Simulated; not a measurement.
# Ni3Ge: 7 runs along one coordinate

System: Ni3Ge (4 atoms in the cell).
Method: Kohn-Sham DFT of a periodic cell, LDA, built-in PAW, spin-polarised.

The 7 runs differ only in the geometry, by an even scaling of the cell at fixed fractional positions. The structure derives from a Materials Project entry.

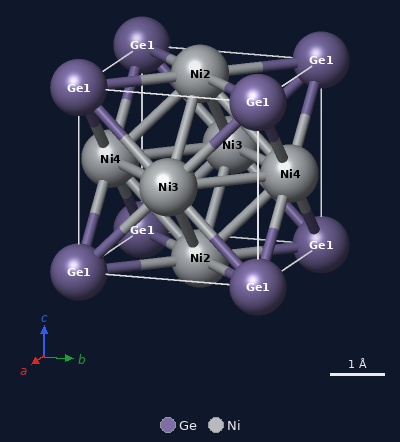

Figure 1. The structure of run 4 (ball-and-stick view of the cell of the calculation, seen slightly off an axis; atoms are numbered from 1 in the order of the input). An atom can appear more than once, as a periodic image.

### Input of run 4
```yaml
crystal:
  lattice:
    - [3.5303341067, 0.0, 0.0]
    - [0.0, 3.5303341067, 0.0]
    - [0.0, 0.0, 3.5303341067]
  atoms:
    - { symbol: Ge, position: [0.0, 0.0, 0.0] }
    - { symbol: Ni, position: [0.5, 0.5, 0.0], spin: 1.0 }
    - { symbol: Ni, position: [0.0, 0.5, 0.5], spin: 1.0 }
    - { symbol: Ni, position: [0.5, 0.0, 0.5], spin: 1.0 }
hamiltonian:
  xc: lda
  pseudopotentials: { kind: paw }
magnetization:
  spin_polarized: true
kpoints:
  mp_grid: { grid: [8, 8, 8] }
scf:
  occupations: { method: fermi_dirac, width: 0.05 }
output:
  forces: true
  stress: true
  eigenvalues: true
```

Command:
```bash
dft run input.yaml --threads 2 --pin off --max-ram 5632MiB --backend cpu --events-out ev --progress --plain --runs-dir out
```

Run 3 differs from it as follows:
```diff
-    - [3.5303341067, 0.0, 0.0]
-    - [0.0, 3.5303341067, 0.0]
-    - [0.0, 0.0, 3.5303341067]
+    - [3.5066398753, 0.0, 0.0]
+    - [0.0, 3.5066398753, 0.0]
+    - [0.0, 0.0, 3.5066398753]
```

### Results, with one run withheld

```tsv
run	volume per atom (Å³)	free energy per atom, from the lowest run given (meV)	pressure (GPa)
1	10.340	5.44	6.72
2	10.560	0.00	1.31
3	10.780	?	?
4	11.000	9.32	−7.73
5	11.220	22.59	−11.49
6	11.440	40.69	−14.82
7	11.660	63.11	−17.76
```

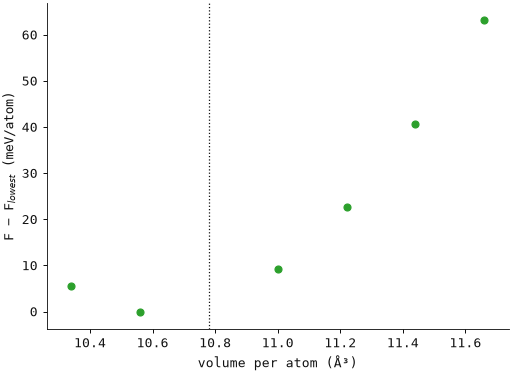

Figure 2. Free energy per atom of the runs given; the dotted line marks run 3.

Estimate the energy of run 3 from the others.

A cubic polynomial in V^(−2/3) (the Birch–Murnaghan form), fitted to the 6 runs given, misses them by at most 0.01 meV per atom. With x = V^(−2/3) − 0.20193 Å⁻², it reads F = 10.336 − 4140.7 x + 4.0099e+05 x² + 8.8161e+05 x³ (meV per atom). At run 3 it gives 1.56 meV per atom, and the run itself gives 1.56. The slope of the fit gives a pressure −dF/dV of −3.49 GPa there, and the run prints −3.49 GPa. The fit has its minimum at 10.617 Å³ per atom, where V d²F/dV² gives 238 GPa: the bulk modulus at this level, since symmetry fixes the shape and the positions.

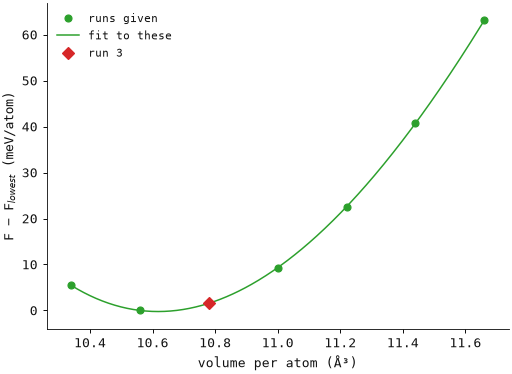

Figure 3. The fit and the withheld run.

### Output, shortened to warnings, some set-up lines, iterations and results (run 3)
```
WARN: the starting moments were not kept: the SCF closed with an absolute magnetisation of 8.8e-7 μB, where they sum to 3 μB in size (3 sites). That is at most 0.1 of that sum. Measured as dr2_m measures the in/out step, that magnetisation stands 4.6e-13 eV from none, at or under the dr2_threshold of 1.0e-7 eV: it is no larger than a step whose dr2_m would equal this threshold. The system may …
Basis set: ecut = 420 eV, 847 PW (Γ)
Symmetry: 48 space group operations
k-points: 35 of 512
Initial density: superposition of atomic densities (chi_scale 0.1, normalization cell)
[...]
SCF iter   1: F=—  HF=-21533.304581 eV  |F-HF|=—  |Δ(HF+E_count)|=         —  Δρ=1.45e-1 (↑1.45e-1 ↓7.54e-2)  dr2=1.73e0  dr2_m=4.53e0  M=0.292 μB ∫|m|=0.428 μB  β_m=0.30  …
SCF iter   2: F=—  HF=-21533.403814 eV  |F-HF|=—  |Δ(HF+E_count)|=   9.92e-2  Δρ=9.47e-2 (↑6.98e-2 ↓9.47e-2)  dr2=6.02e-1  dr2_m=2.59e0  M=0.188 μB ∫|m|=0.299 μB  β_m=0.53  …
SCF iter   3: F=—  HF=-21536.174095 eV  |F-HF|=—  |Δ(HF+E_count)|=    2.77e0  Δρ=4.88e-2 (↑3.38e-2 ↓4.88e-2)  dr2=4.05e-1  dr2_m=6.40e-1  M=0.103 μB ∫|m|=0.174 μB  β_m=0.77  …
SCF iter   4: F=—  HF=-21537.456839 eV  |F-HF|=—  |Δ(HF+E_count)|=    1.28e0  Δρ=2.79e-2 (↑2.28e-2 ↓2.79e-2)  dr2=9.22e-1  dr2_m=2.85e-3  M=0.008 μB ∫|m|=0.025 μB  β_m=0.77  …
SCF iter   5: F=—  HF=-21537.268738 eV  |F-HF|=—  |Δ(HF+E_count)|=   1.88e-1  Δρ=5.86e-3 (↑5.86e-3 ↓4.06e-3)  dr2=1.85e-2  dr2_m=4.41e-4  M=0.004 μB ∫|m|=0.009 μB  β_m=0.80  …
SCF iter   6: F=—  HF=-21537.276456 eV  |F-HF|=—  |Δ(HF+E_count)|=   7.72e-3  Δρ=4.83e-3 (↑4.83e-3 ↓4.51e-3)  dr2=1.88e-2  dr2_m=1.16e-5  M=0.002 μB ∫|m|=0.003 μB  β_m=0.85  …
SCF iter   7: F=—  HF=-21537.275486 eV  |F-HF|=—  |Δ(HF+E_count)|=   9.70e-4  Δρ=6.03e-4 (↑6.03e-4 ↓3.70e-4)  dr2=3.34e-4  dr2_m=5.27e-5  M=-0.001 μB ∫|m|=0.001 μB  β_m=0.92  …
SCF iter   8: F=—  HF=-21537.275451 eV  |F-HF|=—  |Δ(HF+E_count)|=   3.55e-5  Δρ=2.31e-4 (↑2.17e-4 ↓2.31e-4)  dr2=6.35e-5  dr2_m=4.15e-8  M=0.000 μB ∫|m|=0.000 μB  β_m=0.96  …
SCF iter   9: F=—  HF=-21537.275440 eV  |F-HF|=—  |Δ(HF+E_count)|=   1.09e-5  Δρ=9.71e-5 (↑9.16e-5 ↓9.71e-5)  dr2=1.13e-5  dr2_m=5.23e-9  M=-0.000 μB ∫|m|=0.000 μB  β_m=0.98  …
SCF iter  10: F=—  HF=-21537.275439 eV  |F-HF|=—  |Δ(HF+E_count)|=   9.21e-7  Δρ=6.27e-6 (↑6.11e-6 ↓6.27e-6)  dr2=8.39e-8  dr2_m=3.37e-10  M=-0.000 μB ∫|m|=0.000 μB  β_m=0.99 …
SCF iter  11: F=—  HF=-21537.275439 eV  |F-HF|=—  |Δ(HF+E_count)|=   3.02e-8  Δρ=6.65e-6 (↑6.65e-6 ↓6.50e-6)  dr2=5.11e-8  dr2_m=9.51e-12  M=-0.000 μB ∫|m|=0.000 μB  β_m=1.00 …
SCF iter  12: F=-21537.275439 eV  HF=-21537.275439 eV  |F-HF|=7.57e-10  |Δ(HF+E_count)|=   1.04e-8  Δρ=8.75e-7 (↑8.75e-7 ↓8.28e-7)  dr2=6.94e-10  dr2_m=3.69e-13  M=-0.000 μB …
SCF 1 converged in 12 iterations: F = -21537.275439 eV  dr2 = 6.94e-10
WARN: the starting moments were not kept: the SCF closed with an absolute magnetisation of 8.8e-7 μB, where they sum to 3 μB in size (3 sites). That is at most 0.1 of that sum. Measured as dr2_m measures the in/out step, that magnetisation stands 4.6e-13 eV from none, at or under the dr2_threshold …
SCF converged after 12 iterations
Magnetization: -0.0000 μB (34.0000 up, 34.0000 down)
Absolute magnetization: 0.0000 μB (∫|ρ↑−ρ↓|, with the PAW one-centre terms)
Spin contamination: 0.0000 ħ² per cell (⟨S²⟩ above its minimum at these occupations)
Per-site moments (μB) at R_I (Å): [(4.1202233116097326e-8, 1.022822144439059), (-1.7743887674604121e-7, 1.022822144439059), (-1.7743887671528338e-7, 1.022822144439059), (-1.7743887637970987e-7, 1.022822144439059)]
Free energy (F): -21537.275439 eV
Harris-Foulkes:  -21537.275439 eV  (|F-HF|=7.57e-10)
Internal energy: -21537.258171 eV  (E = F + TS)
E sigma→0 (E₀):  -21537.266805 eV
Entropy (-TS):   -0.017268 eV (-4.317 meV/atom)
Fermi energy:    18.772760 eV
--- Per-component energies (eV) ---
  E_band       = -820.910412
  E_kinetic    = 972.682064
  E_local      = -12065.902065  (includes V_loc(G=0)·N_el)
  E_nonlocal   = 2344.786054
  E_hartree    = 5116.774145
  E_xc         = -333.136614
  E_vxc        = -399.201513  (∫ρ·V_xc dr)
[...]
```

The program warns: starting moments were lost or changed.

Run times: 7 timed runs behind this (LDA single point; inputs of 4 atoms) took 5.5 to 7.1 s of wall time each (median 5.8 s), on 2 threads of Arm Neoverse V2. The hosts were shared, so the times are rough. The program was a development build.
